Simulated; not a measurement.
Geometry relaxation, with input and output: Hf₁₁TiS₃₆ (part 4 of 4)

The same run, continued: Hf₁₁TiS₃₆ (defect cell, 48 atoms in the cell); DFT PBEsol, scalar-relativistic, plane waves, PAW, spin-polarised; cutoff 420 eV, 2×2×2 k-mesh, Gaussian smearing of 0.01 eV, collinear spins. The structure derives from a Materials Project entry. It belongs to a series of runs on one base structure; here: Ti on a Hf site (e), charge +0, atoms relaxed at the host's cell.

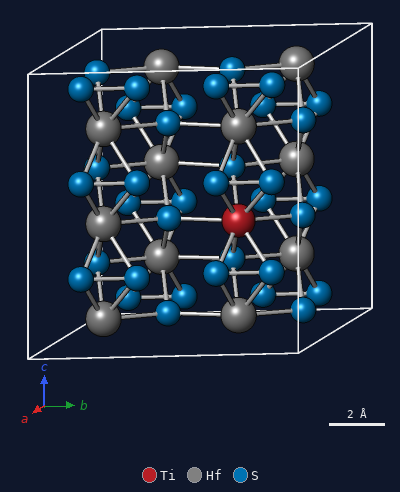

Fig. 1: The geometry at step 4 of the log (ball-and-stick view of the cell of the calculation, seen slightly off an axis).

The program's output, continued
```
--- Relaxed structure (6 steps of the walk, 6 accepted, 0 SCFs on fresh bases) ---
  F+E_penalty+E_count = -205967.73325974 eV   max|allowed force component| = 1.813e-2 eV/Å
  atoms:
    - { symbol: Ti, position: [0.6493053296068722, 0.6830508199866068, 0.41666666666666674] }
    - { symbol: Hf, position: [0.6519190201261037, 0.6840798180014408, 0.08545471140798427] }
    - { symbol: Hf, position: [0.6519190201261037, 0.6840798180014408, 0.7478786219253492] }
    - { symbol: Hf, position: [0.6539828354145192, 0.18486195509656378, 0.41666666666666674] }
    - { symbol: Hf, position: [0.6534460321295331, 0.18462965829102307, 0.08345316951236664] }
    - { symbol: Hf, position: [0.6534460321295331, 0.18462965829102307, 0.7498801638209667] }
    - { symbol: Hf, position: [0.34874212379673003, 0.3167231642593374, 0.5826064095455733] }
    - { symbol: Hf, position: [0.34874212379673003, 0.3167231642593374, 0.25072692378776007] }
    - { symbol: Hf, position: [0.3478986377347033, 0.31611742536771814, 0.9166666666666666] }
    - { symbol: Hf, position: [0.34853707729686373, 0.8155959656908972, 0.5825863723419706] }
    - { symbol: Hf, position: [0.34853707729686373, 0.8155959656908972, 0.25074696099136273] }
    - { symbol: Hf, position: [0.3477075848528973, 0.8155272521840125, 0.9166666666666666] }
    - { symbol: S, position: [0.17761644058290074, 0.14565424738555444, 0.41666666666666674] }
    - { symbol: S, position: [0.1772823122484618, 0.14632583141806788, 0.08375893455137258] }
    - { symbol: S, position: [0.1772823122484618, 0.14632583141806788, 0.749574398781961] }
    - { symbol: S, position: [0.17619964560549442, 0.6453117392126319, 0.41666666666666674] }
    - { symbol: S, position: [0.1776457713179158, 0.6451846077923515, 0.08381444150329563] }
    - { symbol: S, position: [0.1776457713179158, 0.6451846077923515, 0.7495188918300378] }
    - { symbol: S, position: [0.8150384886028609, 0.8502209564786166, 0.5748919998153307] }
    - { symbol: S, position: [0.8150384886028608, 0.8502209564786165, 0.2584413335180027] }
    - { symbol: S, position: [0.8229713642056424, 0.8542736241757293, 0.9166666666666666] }
    - { symbol: S, position: [0.8249164601481884, 0.3551115109159992, 0.5835326557260884] }
    - { symbol: S, position: [0.8249164601481884, 0.3551115109159992, 0.24980067760724492] }
    - { symbol: S, position: [0.8243033328414687, 0.35484925179703025, 0.9166666666666666] }
    - { symbol: S, position: [0.44985210303176826, 0.6055201554430873, 0.5778783041316408] }
    - { symbol: S, position: [0.44985210303176826, 0.6055201554430873, 0.2554550292016926] }
    - { symbol: S, position: [0.4474654845984503, 0.6045986252502964, 0.9166666666666666] }
    - { symbol: S, position: [0.4479477076805208, 0.10474260827699745, 0.5827648721587355] }
    - { symbol: S, position: [0.4479477076805208, 0.10474260827699745, 0.2505684611745979] }
    - { symbol: S, position: [0.4473668289147609, 0.10451019393790528, 0.9166666666666666] }
    - { symbol: S, position: [0.5543932490737262, 0.39858148675649235, 0.41666666666666674] }
    - { symbol: S, position: [0.5538506468631825, 0.3960836722946443, 0.08342095407586034] }
    - { symbol: S, position: [0.5538506468631825, 0.3960836722946443, 0.749912379257473] }
    - { symbol: S, position: [0.5542069981383909, 0.8936830231514498, 0.41666666666666674] }
    - { symbol: S, position: [0.5536592689230359, 0.8957003901028164, 0.08341727667340222] }
    - { symbol: S, position: [0.5536592689230359, 0.8957003901028164, 0.749916056659931] }
    - { symbol: S, position: [0.81554074401545, 0.6451107279059256, 0.575019863576571] }
    - { symbol: S, position: [0.81554074401545, 0.6451107279059256, 0.25831346975676245] }
    - { symbol: S, position: [0.8231265670167897, 0.6468707735513388, 0.9166666666666666] }
    - { symbol: S, position: [0.825162159254952, 0.1475408466142283, 0.5835420762446076] }
    - { symbol: S, position: [0.825162159254952, 0.1475408466142283, 0.24979125708872565] }
    - { symbol: S, position: [0.824466997605715, 0.14718920939242408, 0.9166666666666666] }
    - { symbol: S, position: [0.17601135367823073, 0.3527124845332223, 0.41666666666666674] }
    - { symbol: S, position: [0.17770946603823384, 0.3542360908860318, 0.0837974613577918] }
    - { symbol: S, position: [0.17770946603823384, 0.3542360908860318, 0.7495358719755416] }
    - { symbol: S, position: [0.17679138730127986, 0.8532649854274778, 0.41666666666666674] }
    - { symbol: S, position: [0.17684359994027762, 0.8526654470253079, 0.083757141986895] }
    - { symbol: S, position: [0.17684359994027762, 0.8526654470253079, 0.7495761913464385] }
--- Löwdin populations: 48 sites ---
  site symbol       q [e]    m [muB]
     0     Ti     11.2873     0.0000
     1     Hf     25.4071    -0.0000
     2     Hf     25.4071    -0.0000
     3     Hf     25.4098     0.0000
     4     Hf     25.4144     0.0000
     5     Hf     25.4144     0.0000
     6     Hf     25.4169    -0.0000
     7     Hf     25.4169    -0.0000
     8     Hf     25.4153    -0.0000
     9     Hf     25.4164    -0.0000
    10     Hf     25.4164    -0.0000
    11     Hf     25.4147    -0.0000
    12      S      6.0390     0.0000
    13      S      6.0435     0.0000
    14      S      6.0435     0.0000
    15      S      6.0380     0.0000
    16      S      6.0422     0.0000
    17      S      6.0422     0.0000
    18      S      6.0405    -0.0000
    19      S      6.0405    -0.0000
    20      S      6.0516     0.0000
    21      S      6.0420    -0.0000
    22      S      6.0420    -0.0000
    23      S      6.0399    -0.0000
    24      S      6.2890     0.0000
    25      S      6.2890     0.0000
    26      S      6.2751    -0.0000
    27      S      6.2725    -0.0000
    28      S      6.2725    -0.0000
    29      S      6.2737     0.0000
    30      S      6.2905     0.0000
    31      S      6.2711     0.0000
    32      S      6.2711     0.0000
    33      S      6.2903     0.0000
    34      S      6.2710     0.0000
    35      S      6.2710     0.0000
    36      S      6.0477    -0.0000
    37      S      6.0477    -0.0000
    38      S      6.0582     0.0000
    39      S      6.0490    -0.0000
    40      S      6.0490    -0.0000
    41      S      6.0469    -0.0000
    42      S      6.0451     0.0000
    43      S      6.0481     0.0000
    44      S      6.0481     0.0000
    45      S      6.0464     0.0000
    46      S      6.0513     0.0000
    47      S      6.0513     0.0000
  spilling = 0.005317 (of n_electrons = 514.000000)
```

Trajectory as extended XYZ (Å, eV, eV/Å), 4 of the 6 frames kept, from step=1 to step=6
```
48
Lattice="3.8868 0.0000 9.0237 -10.0779 0.0000 -0.0355 0.0000 -10.7040 0.0000" Properties=species:S:1:pos:R:3:forces:R:3 step=1 energy=-205967.53603
Ti   -4.3604   -4.4600    5.8648   -0.0038   0.0000   0.2250
Hf   -4.3604   -0.8920    5.8648    0.0041  -0.1592  -0.0605
Hf   -4.3604   -8.0280    5.8648    0.0041   0.1592  -0.0605
Hf    0.6785   -4.4600    5.8826    0.0015   0.0000   0.0015
Hf    0.6785   -0.8920    5.8826    0.0014  -0.0074  -0.0105
Hf    0.6785   -8.0280    5.8826    0.0014   0.0074  -0.0105
Hf   -1.8306   -6.2440    3.1233   -0.0300   0.0621   0.0587
Hf   -1.8306   -2.6760    3.1233   -0.0300  -0.0621   0.0587
Hf   -1.8306   -9.8120    3.1233   -0.0003   0.0000   0.0208
Hf   -6.8696   -6.2440    3.1056    0.0254   0.0672   0.0599
Hf   -6.8696   -2.6760    3.1056    0.0254  -0.0672   0.0599
Hf   -6.8696   -9.8120    3.1056   -0.0039   0.0000   0.0246
S    -0.7795   -4.4600    1.5880    0.0310   0.0000  -0.0168
S    -0.7795   -0.8920    1.5880    0.0263   0.0046  -0.0170
S    -0.7795   -8.0280    1.5880    0.0263  -0.0046  -0.0170
S    -5.8184   -4.4600    1.5703    0.0258   0.0000  -0.0135
S    -5.8184   -0.8920    1.5703    0.0435   0.0032  -0.0162
S    -5.8184   -8.0280    1.5703    0.0435  -0.0032  -0.0162
S    -5.4115   -6.2440    7.4001    0.4161   0.4306  -0.3337
S    -5.4115   -2.6760    7.4001    0.4161  -0.4306  -0.3337
S    -5.4115   -9.8120    7.4001   -0.0303   0.0000   0.0405
S    -0.3726   -6.2440    7.4179   -0.0269  -0.0047   0.0128
S    -0.3726   -2.6760    7.4179   -0.0269   0.0047   0.0128
S    -0.3726   -9.8120    7.4179   -0.0288   0.0000   0.0118
S    -4.3535   -6.2440    4.0091   -0.0017   0.4534   0.4472
S    -4.3535   -2.6760    4.0091   -0.0017  -0.4534   0.4472
S    -4.3535   -9.8120    4.0091    0.0000   0.0000  -0.0186
S     0.6854   -6.2440    4.0269    0.0008   0.0071   0.0096
S     0.6854   -2.6760    4.0269    0.0008  -0.0071   0.0096
S     0.6854   -9.8120    4.0269    0.0014   0.0000  -0.0033
S    -1.8375   -4.4600    4.9790   -0.3725   0.0000   0.0510
S    -1.8375   -0.8920    4.9790    0.0005   0.0096   0.0024
S    -1.8375   -8.0280    4.9790    0.0005  -0.0096   0.0024
S    -6.8765   -4.4600    4.9612    0.3715   0.0000   0.0545
S    -6.8765   -0.8920    4.9612   -0.0021   0.0104   0.0013
S    -6.8765   -8.0280    4.9612   -0.0021  -0.0104   0.0013
S    -3.3200   -6.2440    7.4102   -0.4119   0.4239  -0.3377
S    -3.3200   -2.6760    7.4102   -0.4119  -0.4239  -0.3377
S    -3.3200   -9.8120    7.4102    0.0303   0.0000   0.0373
S     1.7189   -6.2440    7.4280    0.0276  -0.0051   0.0118
S     1.7189   -2.6760    7.4280    0.0276   0.0051   0.0118
S     1.7189   -9.8120    7.4280    0.0298   0.0000   0.0106
S    -2.8710   -4.4600    1.5779   -0.0270   0.0000  -0.0132
S    -2.8710   -0.8920    1.5779   -0.0387   0.0037  -0.0120
S    -2.8710   -8.0280    1.5779   -0.0387  -0.0037  -0.0120
S    -7.9099   -4.4600    1.5602   -0.0311   0.0000  -0.0147
S    -7.9099   -0.8920    1.5602   -0.0314   0.0061  -0.0143
S    -7.9099   -8.0280    1.5602   -0.0314  -0.0061  -0.0143
48
Lattice="3.8868 0.0000 9.0237 -10.0779 0.0000 -0.0355 0.0000 -10.7040 0.0000" Properties=species:S:1:pos:R:3:forces:R:3 step=3 energy=-205967.72176
Ti   -4.3602   -4.4600    5.8284    0.0003   0.0000   0.0414
Hf   -4.3602   -0.9043    5.8606   -0.0004  -0.0702  -0.0052
Hf   -4.3602   -8.0157    5.8606   -0.0004   0.0702  -0.0052
Hf    0.6790   -4.4600    5.9047    0.0004   0.0000  -0.0433
Hf    0.6791   -0.8926    5.8993   -0.0003  -0.0036  -0.0403
Hf    0.6791   -8.0274    5.8993   -0.0003   0.0036  -0.0403
Hf   -1.8362   -6.2415    3.1319   -0.0133   0.0535   0.0294
Hf   -1.8362   -2.6785    3.1319   -0.0133  -0.0535   0.0294
Hf   -1.8340   -9.8120    3.1235    0.0301   0.0000   0.0083
Hf   -6.8649   -6.2416    3.1116    0.0132   0.0568   0.0328
Hf   -6.8649   -2.6784    3.1116    0.0132  -0.0568   0.0328
Hf   -6.8667   -9.8120    3.1032   -0.0285   0.0000   0.0114
S    -0.7793   -4.4600    1.5969    0.0089   0.0000   0.0011
S    -0.7863   -0.8933    1.5873    0.0214  -0.0092   0.0188
S    -0.7863   -8.0267    1.5873    0.0214   0.0092   0.0188
S    -5.8184   -4.4600    1.5672    0.0098   0.0000  -0.0009
S    -5.8111   -0.8938    1.5709    0.0078  -0.0181   0.0214
S    -5.8111   -8.0263    1.5709    0.0078   0.0181   0.0214
S    -5.4021   -6.1542    7.3124    0.0646  -0.0106   0.0399
S    -5.4021   -2.7658    7.3124    0.0646   0.0106   0.0399
S    -5.4104   -9.8120    7.4160   -0.0104   0.0000  -0.0757
S    -0.3727   -6.2468    7.4411   -0.0138   0.0015  -0.0133
S    -0.3727   -2.6732    7.4411   -0.0138  -0.0015  -0.0133
S    -0.3726   -9.8120    7.4381    0.0005   0.0000  -0.0285
S    -4.3541   -6.1868    4.0497    0.0016  -0.0608  -0.1552
S    -4.3541   -2.7332    4.0497    0.0016   0.0608  -0.1552
S    -4.3538   -9.8120    4.0031   -0.0006   0.0000   0.1102
S     0.6857   -6.2338    4.0483   -0.0013  -0.0435  -0.0468
S     0.6857   -2.6862    4.0483   -0.0013   0.0435  -0.0468
S     0.6859   -9.8120    4.0403   -0.0019   0.0000  -0.0296
S    -1.8693   -4.4600    4.9800    0.0790   0.0000   0.0541
S    -1.8386   -0.8902    4.9815    0.0000   0.0107   0.0254
S    -1.8386   -8.0298    4.9815    0.0000  -0.0107   0.0254
S    -6.8445   -4.4600    4.9602   -0.0803   0.0000   0.0565
S    -6.8753   -0.8900    4.9614    0.0018   0.0096   0.0268
S    -6.8753   -8.0300    4.9614    0.0018  -0.0096   0.0268
S    -3.3286   -6.1548    7.3224   -0.0678  -0.0127   0.0439
S    -3.3286   -2.7652    7.3224   -0.0678   0.0127   0.0439
S    -3.3206   -9.8120    7.4259    0.0100   0.0000  -0.0812
S     1.7201   -6.2469    7.4510    0.0166   0.0013  -0.0158
S     1.7201   -2.6731    7.4510    0.0166  -0.0013  -0.0158
S     1.7205   -9.8120    7.4478    0.0022   0.0000  -0.0314
S    -2.8719   -4.4600    1.5777   -0.0046   0.0000  -0.0007
S    -2.8792   -0.8937    1.5825   -0.0045  -0.0178   0.0230
S    -2.8792   -8.0263    1.5825   -0.0045   0.0178   0.0230
S    -7.9113   -4.4600    1.5657   -0.0131   0.0000  -0.0044
S    -7.9043   -0.8929    1.5567   -0.0263  -0.0111   0.0217
S    -7.9043   -8.0271    1.5567   -0.0263   0.0111   0.0217
48
Lattice="3.8868 0.0000 9.0237 -10.0779 0.0000 -0.0355 0.0000 -10.7040 0.0000" Properties=species:S:1:pos:R:3:forces:R:3 step=4 energy=-205967.73296
Ti   -4.3597   -4.4600    5.8313   -0.0027   0.0000   0.0678
Hf   -4.3603   -0.9144    5.8586    0.0009   0.0078  -0.0087
Hf   -4.3603   -8.0056    5.8586    0.0009  -0.0078  -0.0087
Hf    0.6790   -4.4600    5.8954   -0.0006   0.0000  -0.0029
Hf    0.6792   -0.8935    5.8903   -0.0007   0.0018   0.0006
Hf    0.6792   -8.0265    5.8903   -0.0007  -0.0018   0.0006
Hf   -1.8362   -6.2361    3.1354   -0.0007  -0.0013   0.0045
Hf   -1.8362   -2.6839    3.1354   -0.0007   0.0013   0.0045
Hf   -1.8333   -9.8120    3.1281   -0.0006   0.0000  -0.0031
Hf   -6.8650   -6.2359    3.1159    0.0007  -0.0017   0.0057
Hf   -6.8650   -2.6841    3.1159    0.0007   0.0017   0.0057
Hf   -6.8675   -9.8120    3.1086    0.0007   0.0000  -0.0024
S    -0.7783   -4.4600    1.5968    0.0026   0.0000   0.0013
S    -0.7853   -0.8963    1.5945    0.0020  -0.0013   0.0004
S    -0.7853   -8.0237    1.5945    0.0020   0.0013   0.0004
S    -5.8184   -4.4600    1.5668    0.0009   0.0000   0.0005
S    -5.8119   -0.8972    1.5796    0.0023   0.0001   0.0012
S    -5.8119   -8.0228    1.5796    0.0023  -0.0001   0.0012
S    -5.4006   -6.1548    7.3242    0.0150   0.0132  -0.0056
S    -5.4006   -2.7652    7.3242    0.0150  -0.0132  -0.0056
S    -5.4106   -9.8120    7.3963   -0.0034   0.0000  -0.0015
S    -0.3726   -6.2462    7.4319    0.0029   0.0005  -0.0014
S    -0.3726   -2.6738    7.4319    0.0029  -0.0005  -0.0014
S    -0.3724   -9.8120    7.4264   -0.0004   0.0000  -0.0033
S    -4.3540   -6.1862    4.0377    0.0007  -0.0105  -0.0137
S    -4.3540   -2.7338    4.0377    0.0007   0.0105  -0.0137
S    -4.3538   -9.8120    4.0151   -0.0003   0.0000   0.0124
S     0.6855   -6.2372    4.0390    0.0000  -0.0013  -0.0010
S     0.6855   -2.6828    4.0390    0.0000   0.0013  -0.0010
S     0.6856   -9.8120    4.0338    0.0002   0.0000  -0.0023
S    -1.8658   -4.4600    4.9894    0.0281   0.0000  -0.0107
S    -1.8389   -0.8930    4.9835   -0.0002   0.0003   0.0021
S    -1.8389   -8.0270    4.9835   -0.0002  -0.0003   0.0021
S    -6.8482   -4.4600    4.9705   -0.0273   0.0000  -0.0118
S    -6.8750   -0.8929    4.9640    0.0006   0.0001   0.0020
S    -6.8750   -8.0271    4.9640    0.0006  -0.0001   0.0020
S    -3.3308   -6.1559    7.3354   -0.0153   0.0111  -0.0035
S    -3.3308   -2.7641    7.3354   -0.0153  -0.0111  -0.0035
S    -3.3200   -9.8120    7.4056    0.0032   0.0000  -0.0036
S     1.7205   -6.2463    7.4414   -0.0024   0.0004  -0.0008
S     1.7205   -2.6737    7.4414   -0.0024  -0.0004  -0.0008
S     1.7209   -9.8120    7.4356    0.0011   0.0000  -0.0039
S    -2.8712   -4.4600    1.5762    0.0002   0.0000  -0.0013
S    -2.8787   -0.8970    1.5905   -0.0019   0.0003   0.0015
S    -2.8787   -8.0230    1.5905   -0.0019  -0.0003   0.0015
S    -7.9118   -4.4600    1.5656   -0.0039   0.0000  -0.0035
S    -7.9058   -0.8963    1.5652   -0.0029  -0.0016   0.0011
S    -7.9058   -8.0237    1.5652   -0.0029   0.0016   0.0011
48
Lattice="3.8868 0.0000 9.0237 -10.0779 0.0000 -0.0355 0.0000 -10.7040 0.0000" Properties=species:S:1:pos:R:3:forces:R:3 step=6 energy=-205967.73326
Ti   -4.3600   -4.4600    5.8349    0.0006   0.0000   0.0181
Hf   -4.3602   -0.9147    5.8584   -0.0002   0.0033  -0.0056
Hf   -4.3602   -8.0053    5.8584   -0.0002  -0.0033  -0.0056
Hf    0.6789   -4.4600    5.8948   -0.0003   0.0000  -0.0032
Hf    0.6792   -0.8933    5.8899    0.0001  -0.0022  -0.0011
Hf    0.6792   -8.0267    5.8899    0.0001   0.0022  -0.0011
Hf   -1.8364   -6.2362    3.1357    0.0040  -0.0002  -0.0008
Hf   -1.8364   -2.6838    3.1357    0.0040   0.0002  -0.0008
Hf   -1.8336   -9.8120    3.1281    0.0016   0.0000  -0.0014
Hf   -6.8648   -6.2360    3.1161   -0.0043  -0.0005  -0.0008
Hf   -6.8648   -2.6840    3.1161   -0.0043   0.0005  -0.0008
Hf   -6.8673   -9.8120    3.1086   -0.0017   0.0000  -0.0010
S    -0.7775   -4.4600    1.5976   -0.0004   0.0000   0.0009
S    -0.7856   -0.8966    1.5945   -0.0006   0.0000   0.0003
S    -0.7856   -8.0235    1.5945   -0.0006   0.0000   0.0003
S    -5.8185   -4.4600    1.5670    0.0005   0.0000   0.0015
S    -5.8116   -0.8972    1.5801    0.0012   0.0008  -0.0013
S    -5.8116   -8.0229    1.5801    0.0012  -0.0008  -0.0013
S    -5.4005   -6.1537    7.3244   -0.0007   0.0032  -0.0019
S    -5.4005   -2.7664    7.3244   -0.0007  -0.0032  -0.0019
S    -5.4105   -9.8120    7.3959    0.0001   0.0000   0.0010
S    -0.3725   -6.2461    7.4312    0.0003  -0.0009   0.0006
S    -0.3725   -2.6739    7.4312    0.0003   0.0009   0.0006
S    -0.3722   -9.8120    7.4256   -0.0007   0.0000   0.0010
S    -4.3539   -6.1856    4.0378   -0.0003  -0.0073  -0.0036
S    -4.3539   -2.7344    4.0378   -0.0003   0.0073  -0.0036
S    -4.3538   -9.8120    4.0163    0.0002   0.0000   0.0021
S     0.6855   -6.2379    4.0384   -0.0001  -0.0017  -0.0008
S     0.6855   -2.6821    4.0384   -0.0001   0.0017  -0.0008
S     0.6856   -9.8120    4.0332    0.0001   0.0000  -0.0001
S    -1.8620   -4.4600    4.9885   -0.0067   0.0000   0.0046
S    -1.8390   -0.8929    4.9837   -0.0005   0.0001   0.0006
S    -1.8390   -8.0271    4.9837   -0.0005  -0.0001   0.0006
S    -6.8523   -4.4600    4.9692    0.0075   0.0000   0.0049
S    -6.8748   -0.8929    4.9642    0.0005  -0.0001   0.0002
S    -6.8748   -8.0271    4.9642    0.0005   0.0001   0.0002
S    -3.3315   -6.1550    7.3363    0.0003   0.0028  -0.0008
S    -3.3315   -2.7650    7.3363    0.0003  -0.0028  -0.0008
S    -3.3197   -9.8120    7.4047    0.0004   0.0000   0.0001
S     1.7204   -6.2462    7.4408   -0.0005  -0.0011   0.0012
S     1.7204   -2.6738    7.4408   -0.0005   0.0011   0.0012
S     1.7212   -9.8120    7.4345    0.0006   0.0000  -0.0001
S    -2.8705   -4.4600    1.5757    0.0004   0.0000  -0.0004
S    -2.8792   -0.8970    1.5910   -0.0013   0.0010  -0.0006
S    -2.8792   -8.0230    1.5910   -0.0013  -0.0010  -0.0006
S    -7.9119   -4.4600    1.5650    0.0008   0.0000  -0.0007
S    -7.9057   -0.8965    1.5655    0.0006   0.0001   0.0007
S    -7.9057   -8.0235    1.5655    0.0006  -0.0001   0.0007
```

Results in brief

```tsv
quantity	value
outcome	converged
electrons treated	514
free energy	−205967.7333 eV
Fermi energy	9.516 eV
gap on the k-point mesh	1.33 eV
net moment of the cell	0.00 μB
integrated absolute moment	0.00 μB
final volume	971.94 Å³
largest force (length of the vector) at the end	0.018 eV/Å
hardware	4 threads of Intel Xeon (Granite Rapids), 32 GiB of memory available, shared host
wall time	5 min (CPU time 18 min)
peak memory	5.4 GiB
```

Notes

The program warns: starting moments were lost or changed. Spin–orbit coupling is left out, which matters for Hf.
